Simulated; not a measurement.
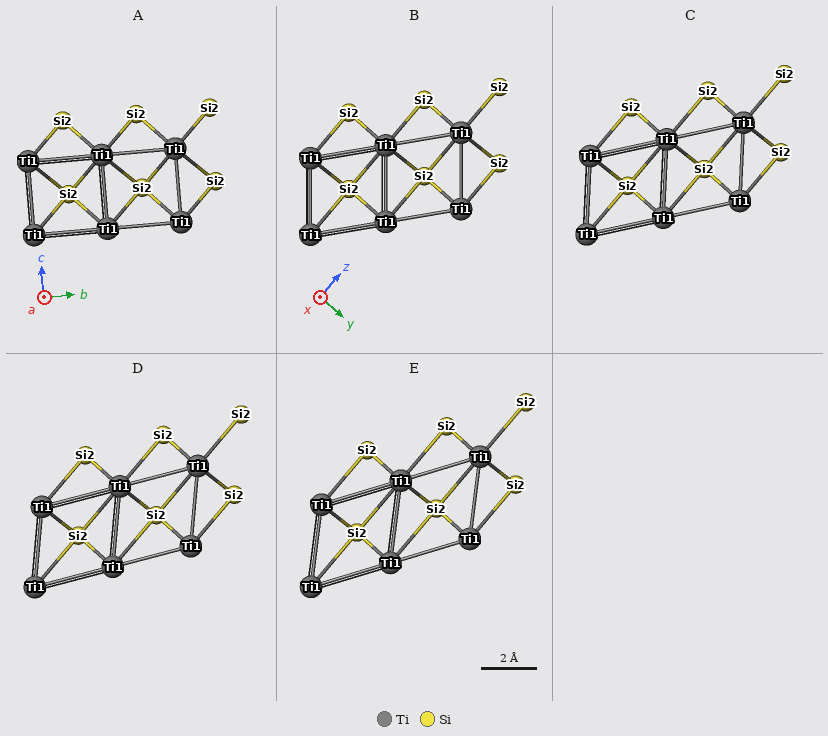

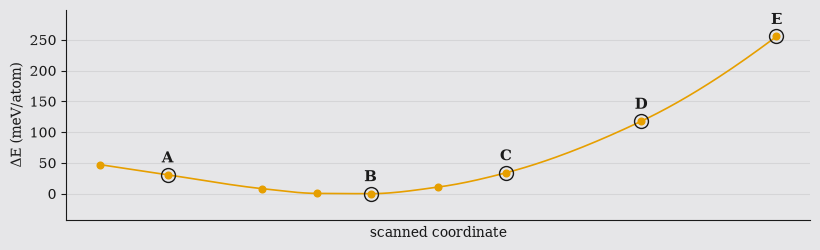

Frames of a one-coordinate scan of solid TiSi (Amm2). x, y and z are the Cartesian axes of the input. A ball-and-stick model of the cell of the calculation, repeated 2 × 3 × 2 with one cell outlined, seen along the a axis.

Computed with DFT PBEsol, scalar-relativistic, plane waves, PAW. Set-up: plane-wave cutoff 420 eV; k-point mesh 14 × 20 × 20; occupations gaussian; smearing width 0.15 eV; no spin polarisation. Energies (free energies at the smearing named) are counted from the cell as listed in its source, which wasn't relaxed.

Q: What is being scanned?

A: The ratio of the cell's length along z to its lengths across, counted as 1 for the reference, is changed at fixed volume (a c/a path), with the atoms kept at their fractional coordinates. In the frames the relative ratio is 0.85 (A), 1.00 (B), 1.10 (C), 1.20 (D), 1.30 (E). Of the computed points the lowest is at the relative ratio 1.00, 0.0 meV/atom. The end points stand at 47.1 meV/atom (0.80) and 255.4 meV/atom (1.30). The unrelaxed reference is under a pressure of −4.4 GPa. The distortion keeps the space group Amm2. At the relative ratio 1.30 the cell of the drawing goes a 3.799 → 3.481 Å, b 2.800 → 3.039 Å, c 2.800 → 3.039 Å, α 80.4° → 66.0°.

Cost: 8 of the runs behind this (PBEsol single point; inputs of 2 atoms) needed 27 to 44 s of wall time each (median 29 s), on one thread of AMD EPYC 7R43 (Zen 3). Launch command: `dft run input.yaml --threads 1 --pin off --max-ram 2560MiB --backend cpu --events-out ev --progress --plain --runs-dir out`. The hosts were shared, and the program was a development build.
